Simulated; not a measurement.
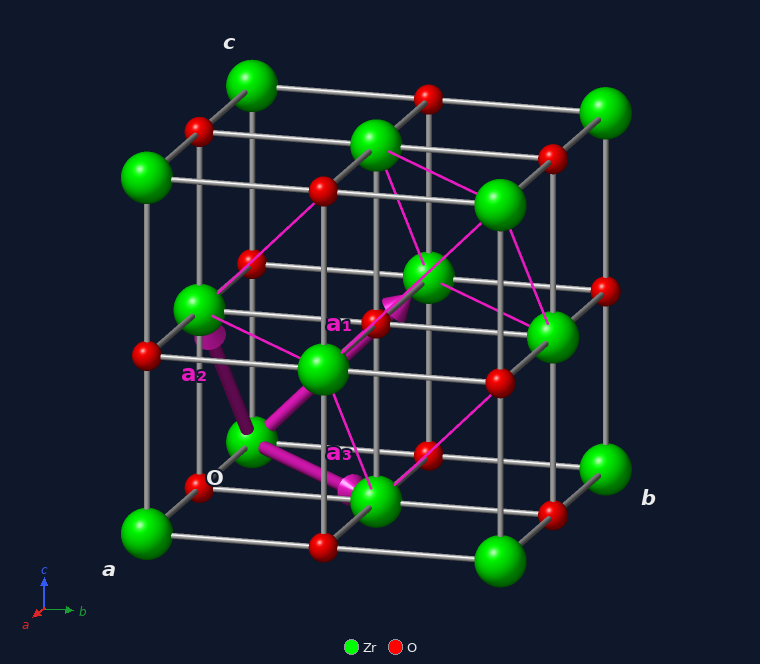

For ZrO, a calculation's input that goes back to an entry of the Crystallography Open Database (an earlier step may have relaxed or displaced it): the conventional cell (thin) and a primitive cell (coloured, vectors a₁, a₂, a₃). Symmetry computed with spglib at a tolerance of 0.002 Å; standard conventional cell.

a = 4.620 Å, b = 4.620 Å, c = 4.620 Å, α = 90.00°, β = 90.00°, γ = 90.00°.

> What is the centring, and how are the primitive vectors built?

F, face-centred cubic, with lattice points at (0, 0, 0), (1/2, 1/2, 0), (1/2, 0, 1/2), (0, 1/2, 1/2). a₁ = 1/2 b + 1/2 c; a₂ = 1/2 a + 1/2 c; a₃ = 1/2 a + 1/2 b.

> Give the primitive cell's size and content.

Edges 3.267, 3.267, 3.267 Å; angles 60.00°, 60.00°, 60.00°; volume 24.65 Å³, 1/4 of the conventional cell; 2 of its 8 atoms.

Run time: the LDA single point behind this (2 atoms in its input) took 3.8 s of wall time on one thread (processor not recorded). The program was a development build.
